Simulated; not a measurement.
## Geometry relaxation, with input and output: Al15FeAs16 (part 3 of 3)

The same run, continued: Al15FeAs16 (defect cell, 32 atoms in the cell); DFT PBE, scalar-relativistic, plane waves, PAW, spin-polarised; cutoff 420 eV, 2×2×2 k-mesh, Gaussian smearing of 0.01 eV, collinear spins. The structure derives from a Materials Project entry. It belongs to a series of runs on one base structure; here: Fe on a Al site (a), charge +0, atoms relaxed at the host's cell, started again with a moment of 1 μB.

File populations.tsv, continued
```
24	As	0_4S	-	0.739472	0.737424
24	As	1_4P	-	1.943417	1.919860
24	As	2_3D	-	4.998330	4.998327
25	As	0_4S	-	0.739472	0.737424
25	As	1_4P	-	1.943417	1.919860
25	As	2_3D	-	4.998330	4.998327
26	As	0_4S	-	0.739472	0.737424
26	As	1_4P	-	1.943417	1.919860
26	As	2_3D	-	4.998330	4.998327
27	As	0_4S	-	0.739472	0.737424
27	As	1_4P	-	1.943417	1.919860
27	As	2_3D	-	4.998330	4.998327
28	As	0_4S	-	0.739472	0.737424
28	As	1_4P	-	1.943417	1.919860
28	As	2_3D	-	4.998330	4.998327
29	As	0_4S	-	0.776364	0.762136
29	As	1_4P	-	2.047306	1.860098
29	As	2_3D	-	4.998697	4.998564
30	As	0_4S	-	0.776364	0.762136
30	As	1_4P	-	2.047306	1.860098
30	As	2_3D	-	4.998697	4.998564
31	As	0_4S	-	0.776364	0.762136
31	As	1_4P	-	2.047306	1.860098
31	As	2_3D	-	4.998697	4.998564
```

Trajectory as extended XYZ (Å, eV, eV/Å), 2 frames, from step=1 to step=2
```
32
Lattice="5.7279 5.7279 5.7279 -5.7279 5.7279 -5.7279 -5.7279 -5.7279 5.7279" Properties=species:S:1:pos:R:3:forces:R:3 step=1 energy=-90254.61103
Fe   -5.7279    2.8640    2.8640    0.0000   0.0000   0.0000
Al    0.0033    5.7324   -0.0045   -0.0004  -0.0015   0.0015
Al   -2.8684    2.8607    5.7234    0.0015   0.0004   0.0015
Al    0.0000    2.8640    2.8640    0.0000   0.0000   0.0000
Al    2.8684    5.7234    2.8672   -0.0015   0.0015  -0.0004
Al   -5.7279   -2.8640    2.8640    0.0000   0.0000   0.0000
Al    0.0033   -0.0045    5.7324   -0.0004   0.0015  -0.0015
Al    2.8684    2.8672    5.7234   -0.0015  -0.0004   0.0015
Al   -0.0033   -0.0045   -0.0045    0.0004   0.0015   0.0015
Al   -2.8595   -2.8672    5.7324   -0.0015   0.0004  -0.0015
Al   -2.8684    5.7234    2.8607    0.0015   0.0015   0.0004
Al   -5.7279    2.8640   -2.8640    0.0000   0.0000   0.0000
Al   -2.8595    5.7324   -2.8672   -0.0015  -0.0015   0.0004
Al   -5.7312    0.0045    0.0045    0.0004  -0.0015  -0.0015
Al   -2.8684    2.8672    0.0045    0.0015  -0.0004  -0.0015
Al   -2.8684    0.0045    2.8672    0.0015  -0.0015  -0.0004
As    4.3180    4.2739    4.2739    0.0007  -0.0007  -0.0007
As   -1.4319    7.1600    1.4304    0.0006   0.0006  -0.0021
As   -4.2961    4.2958   -4.2975   -0.0006  -0.0006  -0.0021
As   -1.4336    4.2958    4.2958   -0.0021  -0.0006  -0.0006
As   -4.2961    1.4321   -1.4304   -0.0006   0.0006   0.0021
As   -1.4319    4.2975   -1.4321    0.0006   0.0021  -0.0006
As   -1.4319    1.4304    7.1600    0.0006  -0.0021   0.0006
As   -4.2961   -1.4304    1.4321   -0.0006   0.0021   0.0006
As   -1.4336    1.4321    1.4321   -0.0021   0.0006   0.0006
As    1.4336    4.2958    1.4321    0.0021  -0.0006   0.0006
As   -4.2961   -4.2975    4.2958   -0.0006  -0.0021  -0.0006
As   -1.4319   -1.4321    4.2975    0.0006  -0.0006   0.0021
As    1.4336    1.4321    4.2958    0.0021   0.0006  -0.0006
As   -7.1378    1.4540    1.4540    0.0007   0.0007   0.0007
As   -4.3180    4.2739    1.4540   -0.0007  -0.0007   0.0007
As   -4.3180    1.4540    4.2739   -0.0007   0.0007  -0.0007
32
Lattice="5.7279 5.7279 5.7279 -5.7279 5.7279 -5.7279 -5.7279 -5.7279 5.7279" Properties=species:S:1:pos:R:3:forces:R:3 step=2 energy=-90254.61104
Fe   -5.7279    2.8640    2.8640    0.0000   0.0000   0.0000
Al    0.0033    5.7324   -0.0045   -0.0002  -0.0014   0.0014
Al   -2.8684    2.8607    5.7234    0.0014   0.0002   0.0014
Al    0.0000    2.8640    2.8640    0.0000   0.0000   0.0000
Al    2.8684    5.7234    2.8672   -0.0014   0.0014  -0.0002
Al   -5.7279   -2.8640    2.8640    0.0000   0.0000   0.0000
Al    0.0033   -0.0045    5.7324   -0.0002   0.0014  -0.0014
Al    2.8684    2.8672    5.7234   -0.0014  -0.0002   0.0014
Al   -0.0033   -0.0045   -0.0045    0.0002   0.0014   0.0014
Al   -2.8595   -2.8672    5.7324   -0.0014   0.0002  -0.0014
Al   -2.8684    5.7234    2.8607    0.0014   0.0014   0.0002
Al   -5.7279    2.8640   -2.8640    0.0000   0.0000   0.0000
Al   -2.8595    5.7324   -2.8672   -0.0014  -0.0014   0.0002
Al   -5.7312    0.0045    0.0045    0.0002  -0.0014  -0.0014
Al   -2.8684    2.8672    0.0045    0.0014  -0.0002  -0.0014
Al   -2.8684    0.0045    2.8672    0.0014  -0.0014  -0.0002
As    4.3180    4.2739    4.2739    0.0001  -0.0001  -0.0001
As   -1.4319    7.1600    1.4304    0.0006   0.0006  -0.0020
As   -4.2961    4.2958   -4.2975   -0.0006  -0.0006  -0.0020
As   -1.4336    4.2958    4.2958   -0.0020  -0.0006  -0.0006
As   -4.2961    1.4321   -1.4304   -0.0006   0.0006   0.0020
As   -1.4319    4.2975   -1.4321    0.0006   0.0020  -0.0006
As   -1.4319    1.4304    7.1600    0.0006  -0.0020   0.0006
As   -4.2961   -1.4304    1.4321   -0.0006   0.0020   0.0006
As   -1.4336    1.4321    1.4321   -0.0020   0.0006   0.0006
As    1.4336    4.2958    1.4321    0.0020  -0.0006   0.0006
As   -4.2961   -4.2975    4.2958   -0.0006  -0.0020  -0.0006
As   -1.4319   -1.4321    4.2975    0.0006  -0.0006   0.0020
As    1.4336    1.4321    4.2958    0.0020   0.0006  -0.0006
As   -7.1378    1.4540    1.4540    0.0001   0.0001   0.0001
As   -4.3180    4.2739    1.4540   -0.0001  -0.0001   0.0001
As   -4.3180    1.4540    4.2739   -0.0001   0.0001  -0.0001
```

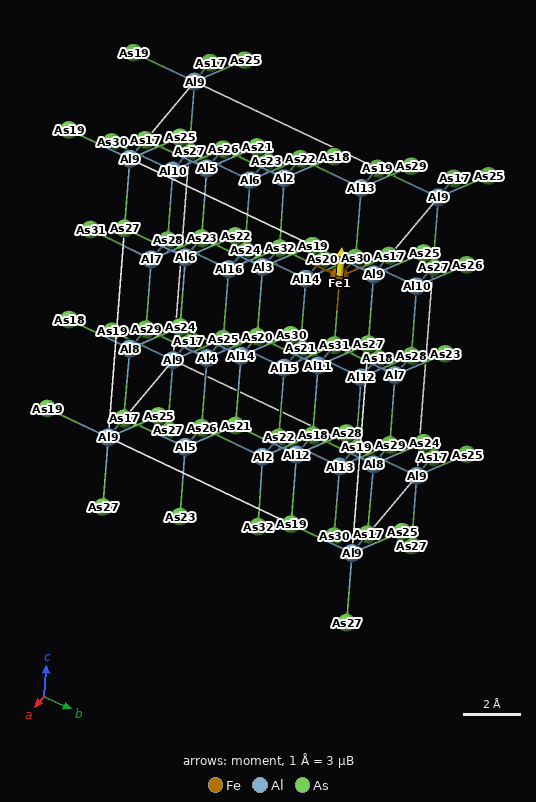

*Magnetic moments of the sites as yellow arrows (ball-and-stick view of the cell of the calculation, seen slightly off an axis; bonded neighbours outside the cell are drawn too; atoms are numbered from 1 in the order of the input); small moments hardly show. The run is collinear, so the axis drawn is arbitrary.*

Site moments: Fe1 (3.34 μB); As17, As30, As31, As32 (0.07 μB). They are counted near the atoms and needn't add up to the moment of the cell.

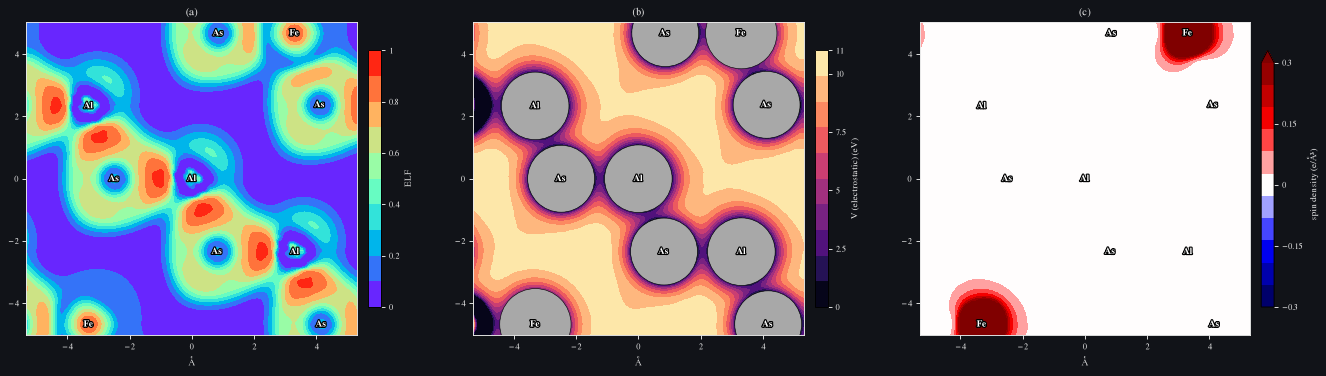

*(a) ELF; (b) electrostatic potential (local pseudopotential plus Hartree) felt by an electron; (c) spin density (up minus down) on the (010) plane of the calculation cell. Grey discs, where drawn, cover atomic cores.*

The section cuts through Fe, Al and As sites. Fe–As (2.44 Å): the ELF peaks at about 0.75 between the atoms (localised, shared-pair bonding). Al–As (2.48 Å): the ELF peaks at about 0.90 between the atoms (a covalent bond). The strong features right at Fe lie inside the PAW spheres (semicore, d or f shells) and say nothing about bonding. The largest spin moments sit on Fe: +3.3 μB in one cell of 32 atoms: a single local moment. The cell of the calculation (32 atoms) carries 5.0 μB net. Outside the cores the potential energy rises away from the atoms and is highest about 2.4 Å from the nearest atoms; outside the discs it spans about 11 eV, and its zero is arbitrary. The plotted fields are those of the smooth pseudo-waves, so they aren't physical inside the PAW spheres.

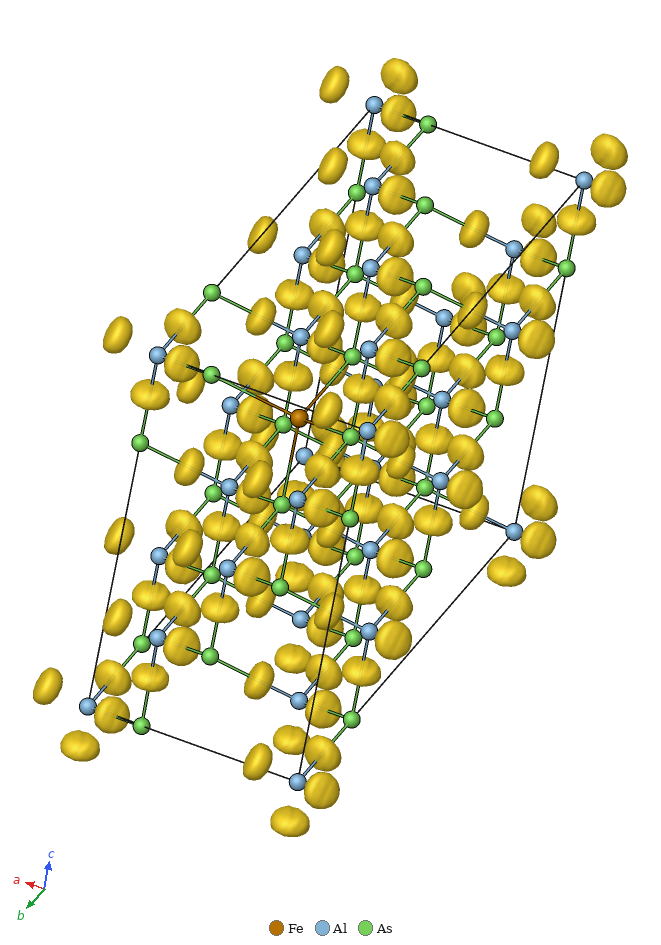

*Isosurface of the ELF at 0.85 (yellow), seen at an oblique angle. Only the valence region is drawn (cores and ρ < 0.01 e/Å³ removed). Sticks mark near contacts. The outline is the calculation cell.*

Values along some short contacts: Fe–As (2.44 Å): the ELF peaks at about 0.75 between the atoms, which marks a shared electron pair.

The run was set up as follows.

Input file
```yaml
crystal:
  lattice:
    - [5.727912321, 5.727912321, 5.727912321]
    - [-5.727912321, 5.727912321, -5.727912321]
    - [-5.727912321, -5.727912321, 5.727912321]
  atoms:
    - { symbol: Fe, position: [0.5, 0.75, 0.75], spin: 1.0 }
    - { symbol: Al, position: [0.5, 0.5001059506, -0.0006762678] }
    - { symbol: Al, position: [0.7493237322, 0.5001059506, 0.75] }
    - { symbol: Al, position: [0.5, 0.25, 0.25] }
    - { symbol: Al, position: [0.7498940494, 0.2492177816, -0.0001059506] }
    - { symbol: Al, position: [0.0, 0.25, 0.75] }
    - { symbol: Al, position: [0.5, -0.0006762678, 0.5001059506] }
    - { symbol: Al, position: [0.7498940494, -0.0001059506, 0.2492177816] }
    - { symbol: Al, position: [-0.0007822184, -0.0001059506, -0.0001059506] }
    - { symbol: Al, position: [0.2501059506, -0.0006762678, 0.75] }
    - { symbol: Al, position: [0.7493237322, 0.75, 0.5001059506] }
    - { symbol: Al, position: [0.0, 0.75, 0.25] }
    - { symbol: Al, position: [0.2501059506, 0.75, -0.0006762678] }
    - { symbol: Al, position: [0.0007822184, 0.5006762678, 0.5006762678] }
    - { symbol: Al, position: [0.2506762678, 0.5006762678, 0.2507822184] }
    - { symbol: Al, position: [0.2506762678, 0.2507822184, 0.5006762678] }
    - { symbol: As, position: [0.7461507035, -0.0038492965, -0.0038492965] }
    - { symbol: As, position: [0.7498714645, 0.75, 0.2498495838] }
    - { symbol: As, position: [-0.0001504162, 0.75, -0.0001285355] }
    - { symbol: As, position: [0.7499781193, 0.5001285355, 0.5001285355] }
    - { symbol: As, position: [0.0001504162, 0.5000218807, 0.2501504162] }
    - { symbol: As, position: [0.2501285355, 0.5001285355, -2.18807e-05] }
    - { symbol: As, position: [0.7498714645, 0.2498495838, 0.75] }
    - { symbol: As, position: [0.0001504162, 0.2501504162, 0.5000218807] }
    - { symbol: As, position: [0.2500218807, 0.2501504162, 0.2501504162] }
    - { symbol: As, position: [0.5, 0.2498495838, -0.0001285355] }
    - { symbol: As, position: [-0.0001504162, -0.0001285355, 0.75] }
    - { symbol: As, position: [0.2501285355, -2.18807e-05, 0.5001285355] }
    - { symbol: As, position: [0.5, -0.0001285355, 0.2498495838] }
    - { symbol: As, position: [0.2538492965, 0.75, 0.75] }
    - { symbol: As, position: [0.5, 0.75, 0.5038492965] }
    - { symbol: As, position: [0.5, 0.5038492965, 0.75] }
  host:
    lattice:
      - [0.0, 2.8639561605, 2.8639561605]
      - [2.8639561605, 0.0, 2.8639561605]
      - [2.8639561605, 2.8639561605, 0.0]
    atoms:
      - { symbol: Al, position: [0.0, 0.0, 0.0] }
      - { symbol: As, position: [0.75, 0.75, 0.75] }
basis:
  ecutwfc: 420
  xc_grid: 2
kpoints:
  mp_grid: { grid: [2, 2, 2], shift: [0.5, 0.5, 0.5] }
hamiltonian:
  xc: pbe
scf:
  occupations: { method: gaussian, width: 0.01 }
output:
  forces: true
  stress: false
  eigenvalues: true
  populations: true
  charged_corrections:
    defect_position: [0.5, 0.75, 0.75]
    epsilon: [[11.5641, 0.0, 0.0], [0.0, 11.5641, 0.0], [0.0, 0.0, 11.5641]]
  write_density: true
  write_potential: true
  elf: true
  volumetric_format: npy
magnetization:
  spin_polarized: true
relax:
  adjacent_minimum: "off"
  f_tol: 0.025
  max_steps: 45
```

Launch command:
```bash
dft run input.yaml --threads 4 --pin off --max-ram 6144MiB --backend cpu --events-out ev --progress --plain --runs-dir out
```

Key numbers

- outcome: converged
- electrons treated: 301
- free energy: −90254.6110 eV
- Fermi energy: 6.337 eV
- gap on the k-point mesh: 0.47 eV
- net moment of the cell: 5.00 μB
- integrated absolute moment: 5.01 μB
- final volume: 751.71 Å³
- largest force (length of the vector) at the end: 0.002 eV/Å
- hardware: 4 threads of AMD EPYC (Zen 4), 16 GiB of memory available, shared host
- wall time: 47 s (CPU time 2.8 min)
- peak memory: 2.8 GiB
